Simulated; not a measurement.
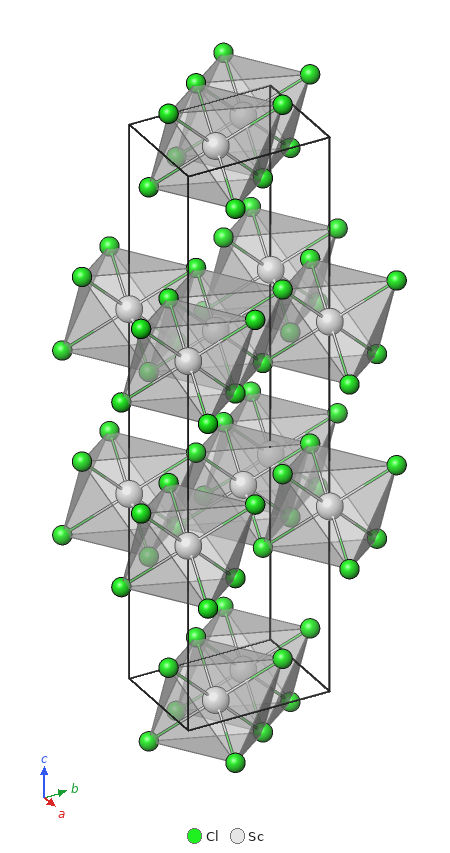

Figure: polyhedral view slightly off an axis. The edges of the conventional unit cell are marked. Some atoms of the next cells are drawn as well. Cell: a = 6.34 Å, b = 6.34 Å, c = 17.66 Å, α = 90.00°, β = 90.00°, γ = 120.00°.

The model is a structure as deposited in the Crystallography Open Database, scaled to 98.1 % of the listed volume; its atoms and cell weren't optimised. It was the input of a calculation with the program.

### Give a description of the structure.

This is ScCl$_{3}$. It belongs to space group R-3 (No. 148) and has a rhombohedral (trigonal R) lattice. Cell content: 6 Sc, 18 Cl, that is 6 formula units. The polyhedra are ScCl6 octahedra; they share edges. About every Cl there are two Sc in a bent arrangement at about 2.6 Å. Each Sc has six Cl in an octahedral arrangement at about 2.6 Å. The contacts within bonding distance build ScCl3 layers parallel to (001).

Setup: DFT, PAW plane waves, PBE; a basis cut at 420 eV, k-points about 0.24 Å⁻¹ apart, cold smearing of 0.022 eV, no spin polarisation.

### Is it conducting or gapped at this level?

An insulator at this level, with a gap of 3.20 eV on the k-mesh.

### What charge does Bader's analysis assign to each element?

Sc +1.95 e; Cl -0.65 e.

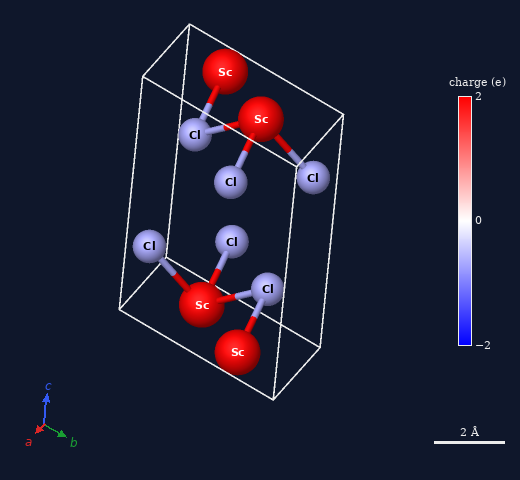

The atoms coloured by those charges. The run's cell of 8 atoms is drawn, so axes and origin can differ from the first picture.

### Are forces and stress small enough to call this relaxed?

No. The largest force is 0.87 eV/Å, on Cl. The pressure is -2.1 GPa, so the cell would contract.

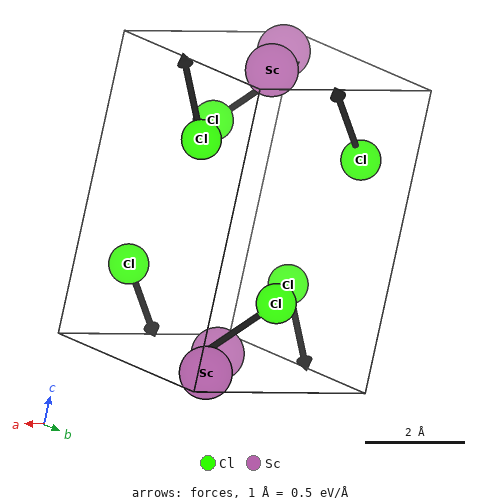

The forces as arrows. The run's cell of 8 atoms is drawn, so axes and origin can differ from the first picture.

Timing: the run behind this (8 atoms in its input) took 71 s on one thread (processor not recorded). The program was a development build.
